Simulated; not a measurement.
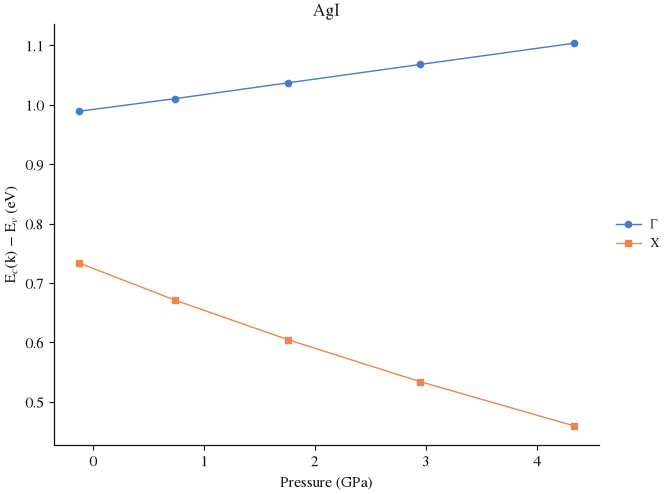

Lowest conduction level at Γ, counted from the valence-band top at L, and the lowest one over the whole k mesh, at X.

System: rocksalt AgI, space group Fm-3m, 2 atoms in the primitive cell. The cell is scaled uniformly. PBE, all-electron LAPW, no spin polarisation, no spin-orbit coupling, 8×8×8 k mesh.

Question: How does each level move from −0.1 GPa to 4.3 GPa?

Answer: Γ rises by 0.11 eV and X falls by 0.27 eV.

Question: What are the pressure coefficients?

Answer: Straight lines through the points have slopes of +26 at Γ and −61 at X (meV per GPa).

The values:
| pressure | Γ (eV) | X (eV) | volume (Å³/atom) |
| --- | --- | --- | --- |
| −0.1 GPa | 0.99 | 0.73 | 29.31 |
| 0.7 GPa | 1.01 | 0.67 | 28.61 |
| 1.8 GPa | 1.04 | 0.60 | 27.91 |
| 2.9 GPa | 1.07 | 0.53 | 27.22 |
| 4.3 GPa | 1.10 | 0.46 | 26.52 |

Spin-orbit coupling is left out, which matters for I. LDA, GGA and most meta-GGA functionals understate gaps. The usual form of AgI is wurtzite or zincblende.

Time and hardware: 5 timed runs behind this (inputs of 2 atoms) took 10 to 23 s of wall time each (median 10 s), on one thread (processor not recorded). The program was a development build.
